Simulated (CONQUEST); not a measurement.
# Single-point calculation at one volume of an equation of state of SiC

The run: single-point calculation at one volume of an equation of state of SiC (P6₃mc, 8 atoms in the cell). Method and program: Kohn-Sham DFT of a periodic cell, PBE, PseudoDojo NC PBE, no spin polarisation (CONQUEST 1.3).

The structure derives from an entry of the Crystallography Open Database. It belongs to a series of runs on one base structure; here: volume scaled by 1.02.

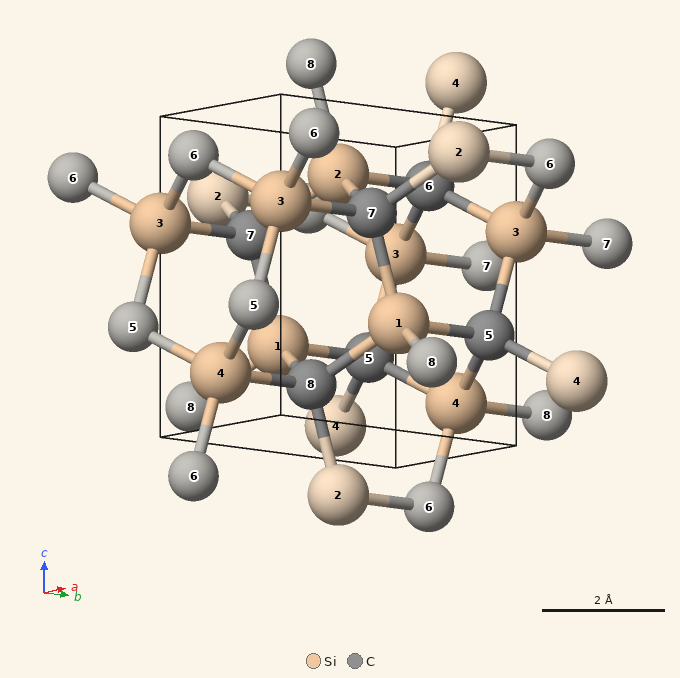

Fig. 1: The input geometry (ball-and-stick view of the cell of the calculation, seen at an oblique angle; neighbours outside the cell are drawn fainter; atoms are numbered from 1 in the order of the input).

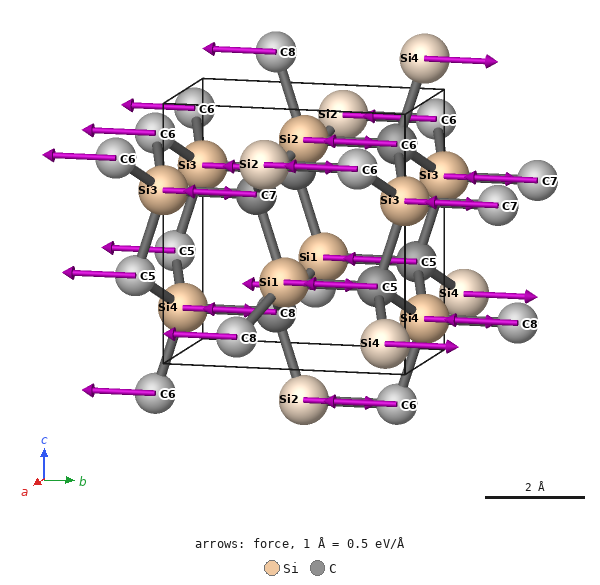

Fig. 2: Forces on the atoms as pink arrows (ball-and-stick view of the cell of the calculation, seen slightly off an axis; neighbours outside the cell are drawn fainter; atoms are numbered from 1 in the order of the input). The largest act on all 4 C atoms (0.78 eV/Å); all 4 Si atoms (0.78 eV/Å). The geometry is not a stationary point of this energy.

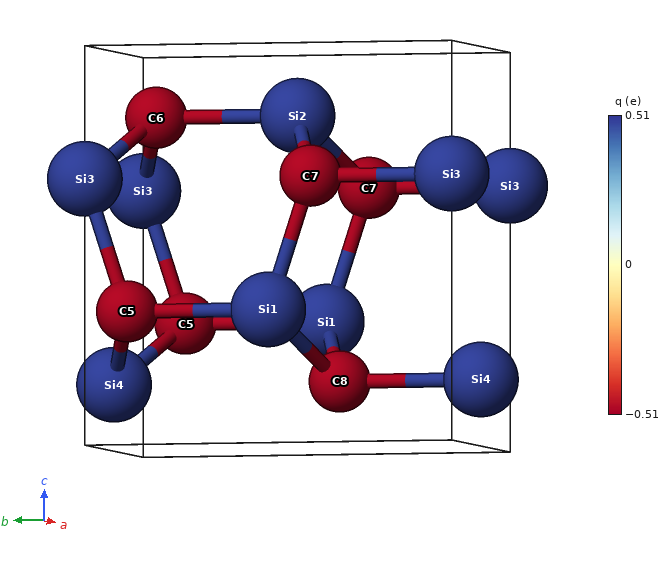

Fig. 3: Mulliken charges, as the colour of each atom (ball-and-stick view of the cell of the calculation, seen at an oblique angle; atoms are numbered from 1 in the order of the input). By element: Si +0.49 and C −0.49 e.

These pictures come from the run below.

**The input**
```
IO.Title SiC
IO.Coordinates coords.dat
IO.FractionalAtomicCoords T
IO.Iprint 2
IO.Iprint_init 1
General.NumberOfSpecies 2
General.PseudopotentialType hamann
AtomMove.TypeOfRun static
AtomMove.FullStress T
Grid.PointsAlongX 32
Grid.PointsAlongY 48
Grid.PointsAlongZ 60
DM.SolutionMethod diagon
Diag.MPMesh T
Diag.GammaCentred T
Diag.MPMeshX 9
Diag.MPMeshY 5
Diag.MPMeshZ 5
Diag.kT 0.00183747
minE.SCTolerance 1e-6
SC.MaxIters 100
IO.AtomChargeOutput T
%block ChemicalSpeciesLabel
1 28.090 Si
2 12.010 C
%endblock
```

Command:
```bash
OMP_NUM_THREADS=1 Conquest
```

**Log**
```
Simulation cell dimensions:     5.8513 a0 x     9.6025 a0 x    10.1347 a0

      Atomic coordinates (a0)
         Atom         X         Y         Z  Species
            1    0.0000    4.8013    3.3782        1
            2    2.9256    4.8013    8.4456        1
            3    0.0000    0.0000    6.7565        1
            4    2.9256    0.0000    1.6891        1
            5    0.0000    8.4982    3.3782        2
            6    2.9256    8.4982    8.4456        2
            7    0.0000    3.6970    6.7565        2
            8    2.9256    3.6970    1.6891        2

         Monkhorst-Pack mesh:   9 x   5 x   5 gamma-centred
        This calculation includes non-local pseudopotentials,
         with a maximum core radius of      7.12043063

    Job title: SiC
    Job to be run: static calculation

    Ground state search:
      Support functions represented with PAO basis
      1:1 PAO to SF mapping
      Non-spin-polarised electrons
      Solving for the K matrix using diagonalisation
      Using Fermi-Dirac smearing

    Integration grid size:     32 x   48 x   60

    Integration grid spacing:  0.183 a0 x 0.200 a0 x 0.169 a0

    Number of species:  2
    --------------------------------------------------------
    |   #  mass (au)  Charge (e)  SF Rad (a0)  NSF  Label  |
    --------------------------------------------------------
    |   1     28.090       4.000        7.402   13  Si     |
    |   2     12.010       4.000        6.602   13  C      |
    --------------------------------------------------------
          SCF tolerance:                 0.00000100
          SCF iterations:               100

    The functional used will be GGA PBE96

           radial cut-off to be used is taken to be max PAO cut-off radius for this species:    7.120431

           greatest ang. mom. for making density from PAOs:  2

           radial cut-off to be used is taken to be max PAO cut-off radius for this species:    6.247137

           greatest ang. mom. for making density from PAOs:  2
    Minimum blocs/proc is     1440. Maximum blocs/proc is     1440
    set_atom_dens: In set_atomic_density, electrons :      32.000000000000
 matrix_size & matrix_size_padH =          104         104

    Screened ion int: energy:     -25.518797734943 Ha

    new_SC_potl: Starting.  Tolerance:  0.10000E-05

    PulayMixSC: Starting Pulay mixing, A_up =  0.500 A_dn =  0.500
    PulayMixSC: Spin non-polarised calculation.
          Harris-Foulkes Energy            :       -41.262748768459723 Ha
          (TS=0 as O(N) or entropic contribution is negligible)
          DFT Total Energy                 :       -40.702596867023743 Ha
          Total number of electrons        :        32.000000000000206
    PulayMixSC: Pulay iteration     1 residual:              0.11041E-01
          Harris-Foulkes Energy            :       -41.032654996475770 Ha
          (TS=0 as O(N) or entropic contribution is negligible)
          DFT Total Energy                 :       -41.010934915550969 Ha
          Total number of electrons        :        32.000007546071863
    PulayMixSC: Pulay iteration     2 residual:              0.34666E-02
          Harris-Foulkes Energy            :       -41.023212373369731 Ha
          (TS=0 as O(N) or entropic contribution is negligible)
          DFT Total Energy                 :       -41.022944605663639 Ha
          Total number of electrons        :        32.000010061328219
    PulayMixSC: Pulay iteration     3 residual:              0.13312E-02
          Harris-Foulkes Energy            :       -41.023013116826910 Ha
          (TS=0 as O(N) or entropic contribution is negligible)
          DFT Total Energy                 :       -41.023001092592992 Ha
          Total number of electrons        :        32.000013459216497
    PulayMixSC: Pulay iteration     4 residual:              0.61871E-04
          Harris-Foulkes Energy            :       -41.023006300392403 Ha
          (TS=0 as O(N) or entropic contribution is negligible)
          DFT Total Energy                 :       -41.023005166685110 Ha
          Total number of electrons        :        32.000013392344499
    PulayMixSC: Pulay iteration     5 residual:              0.24710E-04
          Harris-Foulkes Energy            :       -41.023005840085119 Ha
          (TS=0 as O(N) or entropic contribution is negligible)
          DFT Total Energy                 :       -41.023005826373009 Ha
          Total number of electrons        :        32.000013432032112
    PulayMixSC: Pulay iteration     6 residual:              0.22661E-05
          Harris-Foulkes Energy            :       -41.023005833652348 Ha
          (TS=0 as O(N) or entropic contribution is negligible)
          DFT Total Energy                 :       -41.023005833712787 Ha
          Total number of electrons        :        32.000013438874049
    PulayMixSC: Pulay iteration     7 residual:              0.29437E-06
    PulayMixSC: Reached SCF tolerance of  0.29437E-06 after      7 iterations
      | Number of electrons      =        32.000013
      |* band energy as 2Tr[K.H] =       -15.167077286328277 Ha
      |  screened ion-ion energy =       -25.518797734942627 Ha
      |  Ha correction           =        -1.536920049664291 Ha
      |  XC correction           =         1.199790492369411 Ha
      |* Harris-Foulkes energy   =       -41.023005833652348 Ha
      |* DFT total energy        =       -41.023005833712787 Ha
      |  estimated accuracy      =         0.000000000060439 Ha

    force: Forces on atoms (Ha/a0)
    force:  Atom   X              Y              Z
    force:     1   0.0000000000   0.0150901654   0.0000062993
    force:     2   0.0000000000   0.0150901654   0.0000062993
    force:     3  -0.0000000000   0.0150901654  -0.0000062993
    force:     4  -0.0000000000   0.0150901654  -0.0000062993
    force:     5   0.0000000000  -0.0150946612  -0.0000103618
    force:     6   0.0000000000  -0.0150946612  -0.0000103618
    force:     7  -0.0000000000  -0.0150946612   0.0000103618
    force:     8   0.0000000000  -0.0150946612   0.0000103618

    force: Maximum force :        0.01509466(Ha/a0) on atom         5 in y direction
    force: Force Residual:        0.01509242 Ha/a0
    force: Total stress:         -2.93776755     0.00000000     0.00000000 GPa
                             0.00000000     0.80442269    -0.00000000
                             0.00000000     0.00000000    -3.16153492
    force: Average pressure:      1.76495993 GPa

    force: Finished force
    get_E_and_F: Change in energy during last step of electronic optimisation:  0.64328E-08

    BIBLIOGRAPHY: Please consider citing the following references in the conquest.bib file

    CONQUEST:         Bowler2002pt, Miyazaki2004, Nakata2020
    Basis:            Bowler2019
    DM:               Bowler:2006xr
    Pseudopotentials: Hamann2013, Bowler2019
    XC functional:    Perdew1996
```

**File coords.dat**
```
    5.8512940293     0.0000000000     0.0000000000
    0.0000000000     9.6025137387     0.0000000000
    0.0000000000     0.0000000000    10.1347385486
8
  0.0000000000   0.5000000000   0.3333333330 1 T T T
  0.5000000000   0.5000000000   0.8333333330 1 T T T
  0.0000000000   0.0000000000   0.6666666670 1 T T T
  0.5000000000   0.0000000000   0.1666666670 1 T T T
  0.0000000000   0.8850000000   0.3333333330 2 T T T
  0.5000000000   0.8850000000   0.8333333330 2 T T T
  0.0000000000   0.3850000000   0.6666666670 2 T T T
  0.5000000000   0.3850000000   0.1666666670 2 T T T
```

**Results in brief**

| quantity | value |
| --- | --- |
| outcome | converged |
| space group (tolerance 0.01 Å) | P6₃mc (186) |
| electrons treated | 32 |
| free energy | −1116.2929 eV |
| Fermi energy | −4.989 eV |
| gap on the k-point mesh | 2.28 eV |
| pressure | 1.76 GPa |
| largest force (length of the vector) | 0.776 eV/Å |
| hardware | 1 thread of AMD EPYC (Zen 3), 24 GiB of memory available, shared host |
| wall time | 1.7 min |
| peak memory | 0.99 GiB |
